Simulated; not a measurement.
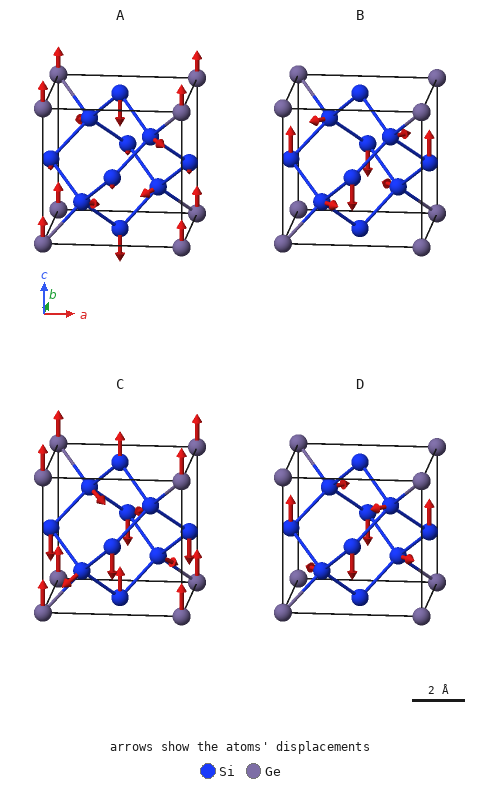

Four optical modes of crystalline Si7Ge at the zone centre, in no order (one member of each degenerate set). The red arrows give the relative displacements of the atoms. Style: ball-and-stick. Shown: the cell of the calculation, from a free direction.

Level of theory: DFT LDA, scalar-relativistic, plane waves, PAW. Set-up: plane-wave cutoff 420 eV; k-point mesh 8 × 8 × 8; occupations fixed; no spin polarisation.

Frequencies are those without the non-analytic (LO–TO) term.

Order them from the lowest to the highest frequency (imaginary ones first).

A (113 cm⁻¹), D (139 cm⁻¹), C (339 cm⁻¹), B (457 cm⁻¹). A, T₂: It mainly bends the Si–Si, Ge–Si bonds; the kinetic energy is shared as Si 62 %, Ge 38 %. D, T₁: The Ge atoms stay at rest; atoms of one kind move against one another, with no net shift of any sublattice; the Si–Si, Ge–Si bond lengths don't change to first order, so for these it is a bending, tilting or sliding motion. C, T₂: It stretches the Ge–Si bonds (2.37 Å); the kinetic energy is shared as Si 68 %, Ge 32 %. B, T₁: The Ge atoms stay at rest; atoms of one kind move against one another, with no net shift of any sublattice; of the bonds it mainly stretches Si–Si, some lengthening while others shorten.

The LDA phonon run behind this needed 3.2 min on 4 threads of virtual AMD Turin (Zen 5), with a peak memory of 4.9 GiB. Launch command: `dft run input.yaml --threads 4 --pin off --max-ram 12288MiB --backend cpu --events-out ev --progress --plain --runs-dir out`. The host was shared with other jobs. The program was a development build.
